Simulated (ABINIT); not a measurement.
GeSe₂

```xyz
12
Lattice="5.9366 0.0000 0.0000 0.0000 5.9366 0.0000 0.0000 0.0000 9.5713" Properties=species:S:1:pos:R:3 pbc="T T T"
Se    1.4842    1.4127    8.3749
Se    4.4525    4.3810    3.5892
Se    1.4127    4.4525    1.1964
Se    4.3810    1.4842    5.9821
Se    4.5239    1.4842    1.1964
Se    1.5556    4.4525    5.9821
Se    1.4842    1.5556    3.5892
Se    4.4525    4.5239    8.3749
Ge    0.0000    0.0000    0.0000
Ge    2.9683    2.9683    4.7857
Ge    0.0000    2.9683    2.3928
Ge    2.9683    0.0000    7.1785
```

Space group I-42d; a structure from a database of computed crystals, not necessarily the ambient phase.

Method: ABINIT, Kohn-Sham DFT of a periodic cell, TB-mBJ, JTH PAW LDA v2.0.

Predict the valence pseudo-density between the atoms.

Ge–Se (2.37 Å): the density is about 0.66 e/Å³ at the midpoint.

Metal or insulator at this level of theory?

It is gapped, with a Kohn–Sham gap of 2.5 eV on the k-point mesh, an upper bound to the gap of this method.

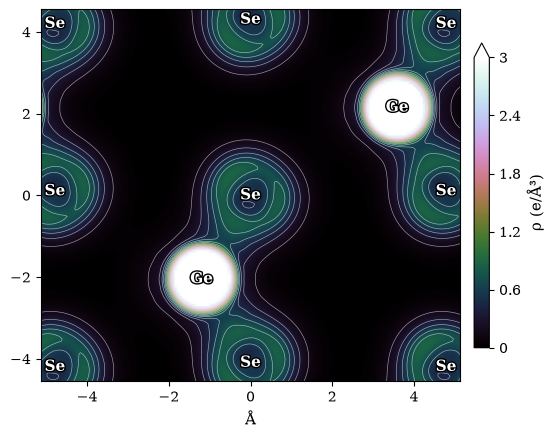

Computed valence pseudo-density on the (110) plane of the conventional cell. 

Core electrons are frozen (PAW), and the valence fields are smoothed inside the atomic spheres.

The TB-mBJ band structure behind this (6 atoms in its input) took 19 min of wall time on 4 MPI ranks of Arm Neoverse V2. Command: `mpirun --bind-to none -np 4 abinit run.abi > log 2>&1`. The host was shared with other jobs, which can slow a run.
